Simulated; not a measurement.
# Single-point calculation, with input and output: C (part 1 of 3)

System: C (slab, 17 atoms in the cell).
Method: DFT, PBEsol, plane waves, PAW, spin-polarised.

The structure derives from an entry of the Crystallography Open Database. Some settings of this run were made unusual or wrong on purpose.

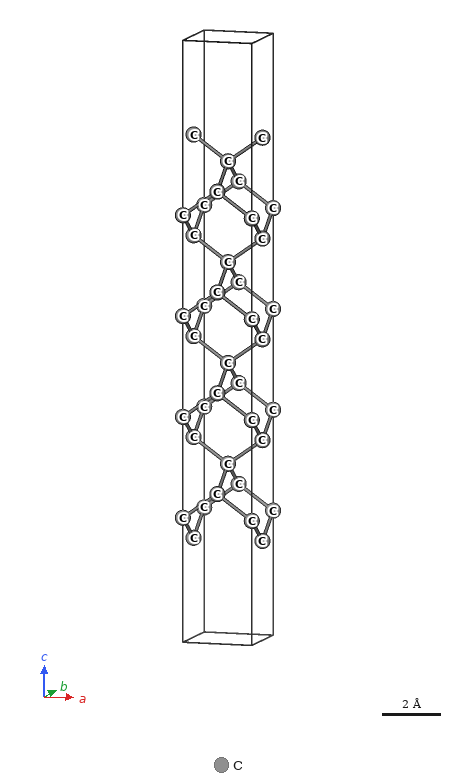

Fig. 1: The structure as given in the input (ball-and-stick view of the cell of the calculation, with the vacuum cut short, seen slightly off an axis). An atom can appear more than once, as a periodic image.

Input file
```yaml
crystal:
  lattice:
    - [2.5129226041, 0.0, 0.0]
    - [0.0, 2.5129226041, 0.0]
    - [0.0, 0.0, 29.2152369117]
  atoms:
    - { symbol: C, position: [0.0, 0.5, 0.2567153579] }
    - { symbol: C, position: [0.0, 0.0, 0.2871259382] }
    - { symbol: C, position: [0.5, 0.0, 0.3175365184] }
    - { symbol: C, position: [0.5, 0.5, 0.3479470987] }
    - { symbol: C, position: [0.0, 0.5, 0.378357679] }
    - { symbol: C, position: [0.0, 0.0, 0.4087682592] }
    - { symbol: C, position: [0.5, 0.0, 0.4391788395] }
    - { symbol: C, position: [0.5, 0.5, 0.4695894197] }
    - { symbol: C, position: [0.0, 0.5, 0.5] }
    - { symbol: C, position: [0.0, 0.0, 0.5304105803] }
    - { symbol: C, position: [0.5, 0.0, 0.5608211605] }
    - { symbol: C, position: [0.5, 0.5, 0.5912317408] }
    - { symbol: C, position: [0.0, 0.5, 0.621642321] }
    - { symbol: C, position: [0.0, 0.0, 0.6520529013] }
    - { symbol: C, position: [0.5, 0.0, 0.6824634816] }
    - { symbol: C, position: [0.5, 0.5, 0.7128740618] }
    - { symbol: C, position: [0.0, 0.5, 0.7432846421] }
basis:
  ecutwfc: 420
kpoints:
  mp_grid: { grid: [11, 11, 1] }
hamiltonian:
  xc: pbesol
scf:
  occupations: { method: gaussian, width: 0.05 }
  max_iter: 50
output:
  forces: true
  eigenvalues: true
  stress: true
efield:
  axis: 3
  dipole_correction: true
  ramp_width: 0.04
magnetization:
  spin_polarized: true
  initial_magnetization: 7
```

Run on 2 threads of Intel Xeon (Granite Rapids), 192 GiB of memory available, shared host.

Launch command:
```bash
dft run input.yaml --threads 2 --pin off --max-ram 5120MiB --backend cpu --events-out ev --progress --plain --runs-dir out
```

What the program printed
```
Engine: dft, x86_64-unknown-linux-gnu
Pseudopotentials: kind: paw
Pseudopotential: C, paw, valence charge 4, recommended cutoff 420 eV (normal), C.paw
Functional definition: PBEsol
  exchange = pbesol_x
  correlation = pbesol_c
Crystal: 17 atoms, lattice volume = 184.488 Å³
Basis set: ecut = 420 eV, 3609 PW (Γ), exchange–correlation on 36×36×400 points (8 copies of the dense FFT grid, shifted against one another)
Bands: 55, of which v1, the nominal top of the filled ones, is band 34 counted from 1 (33 counted from 0)
Symmetry: 4 space group operations
k-points: 36 of 121
Non-local potential: C, projectors of the file, l = 0: 2, l = 1: 2, l = 2: 1
PAW form: soft (Blöchl's): semilocal exchange-correlation on the pseudo side does not see the compensation charge
PAW frozen core: C, regenerated for the run's functional, and the local potential with it (the file was generated under x = pbe(κ = 0.804, μ = 0.2195149727645171), c = pbe(β = 0.06672455060314922))
PAW one-centre angular grid: C, 110 points (default); XC on 64 Gauss nodes
Initial density: superposition of atomic densities (neutral atoms: chi_scale 0, normalization atom)
Starting moments: Σ|m| = 7 μB on 17 of 17 sites
Initial wavefunctions: pseudopotential atomic-orbital guess
Functional: x = pbesol(κ = 0.804, μ = 0.12345679012345678), c = pbesol(β = 0.046)
```

Time and hardware: of two timed runs behind this (inputs of 17 atoms), the shorter needed 15 s of wall time and the longer 53 s, on 2 threads of Intel Xeon 6975P-C (Granite Rapids). Of these: PBEsol single point, 15 s. The machines were shared, and the program was a development build.
